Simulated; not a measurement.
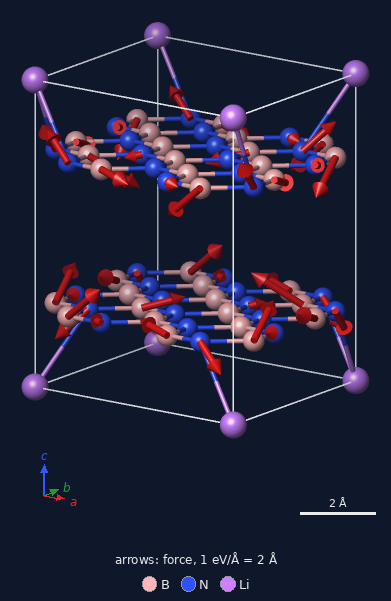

Starting geometry of a defect cell of composition LiB$_{24}$N$_{24}$ (coarse preliminary run) with the computed forces as red arrows. The picture is a ball-and-stick view of the cell of the calculation, reduced to other axes, seen slightly off an axis. Lengths and directions refer to the drawn axes.

Case: Li interstitial, charge +0, atoms relaxed at the host's cell.

Level of theory: DFT PBE, scalar-relativistic, plane waves, PAW. Settings: plane-wave cutoff 420 eV; k-point mesh 1 × 1 × 1; occupations gaussian; smearing width 0.01 eV; collinear spin; atoms relaxed in a fixed cell; force threshold 0.025 eV/Å; at most 45 steps.

**What follows when this structure is relaxed?**

It isn't relaxed: the largest force vector, on B atoms, is 0.83 eV/Å. The final displacements have little in common with the starting forces (cosine between the two patterns 0.10). The largest moves, 0.19 Å, are those of N atoms. Largest moves by element: N 0.19 Å, B 0.16 Å. Li stays in place. The cell doesn't change. Among the contacts that change: Li–N 2.541 → 2.621 Å, B–N 1.450 → 1.442 Å. Over 4 geometry steps the energy falls by 0.164 eV per cell of the calculation. The largest force component goes from 0.7 to 0.021 eV/Å. Cost: 18 s on 4 threads of Intel(R) Xeon(R) 6975P-C (Granite Rapids), with other jobs on the host, peak memory 0.9 GiB.

Limits of the set-up: the periodic images lie only 8.3 Å apart, so the values are limited by the cell's size.
